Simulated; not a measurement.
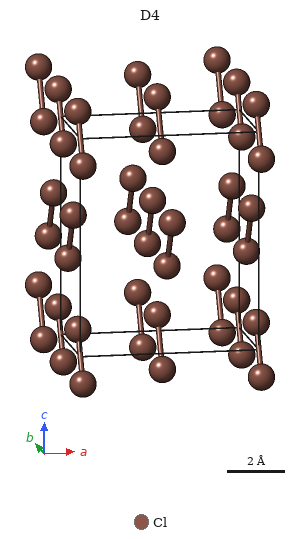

Solid Cl (set up in Cmce), relaxed (cell and atoms) with several dispersion corrections. The picture shows the result with D4. A ball-and-stick model of the conventional cell (2 times the calculation's cell), repeated 1 × 2 × 1 with one cell outlined, seen slightly off an axis. Lengths and directions refer to the drawn axes.

Computed with an electronic-structure code: PBEsol, built-in PAW. Settings: plane-wave cutoff 420 eV; k-point mesh 7 × 7 × 4; occupations fermi-dirac; smearing width 0.05 eV; no spin polarisation; cell and atoms relaxed; force threshold 0.01 eV/Å.

```json
{"dispersion correction": "D4", "volume (Å³/atom)": "24.360", "a (Å)": "6.444", "b (Å)": "3.822", "c (Å)": "7.913"}
{"dispersion correction": "D3(BJ)-ATM", "volume (Å³/atom)": "?", "a (Å)": "?", "b (Å)": "?", "c (Å)": "?"}
{"dispersion correction": "none", "volume (Å³/atom)": "26.835", "a (Å)": "6.906", "b (Å)": "3.884", "c (Å)": "8.005"}
{"dispersion correction": "D3(BJ)", "volume (Å³/atom)": "23.791", "a (Å)": "6.343", "b (Å)": "3.809", "c (Å)": "7.878"}
```

Fill in the missing row.

With D3(BJ)-ATM the volume falls between D3(BJ) (23.791) and D4 (24.360). The calculation gives 24.083 Å³/atom (a = 6.394 Å, b = 3.816 Å, c = 7.895 Å). In order of volume: D3(BJ) < D3(BJ)-ATM < D4 < none; the spread is 12.8 %.

Whether another phase lies lower wasn't checked.

Limits of the set-up: without a dispersion correction the spacing of layers or molecules that only dispersion holds together is unreliable.

Run times: 4 timed runs behind this (inputs of 4 atoms) took 26 to 32 s of wall time each, on 2 threads of Intel Xeon Platinum 8259CL (Skylake/Cascade Lake). Of these: PBEsol cell relaxation, 26 s; PBEsol+D4 cell relaxation, 28 s; PBEsol+D3(BJ) cell relaxation, 29 s. The times give a sense of scale, and aren't a controlled comparison. The hosts were shared, so the times are rough. The program was a development build.
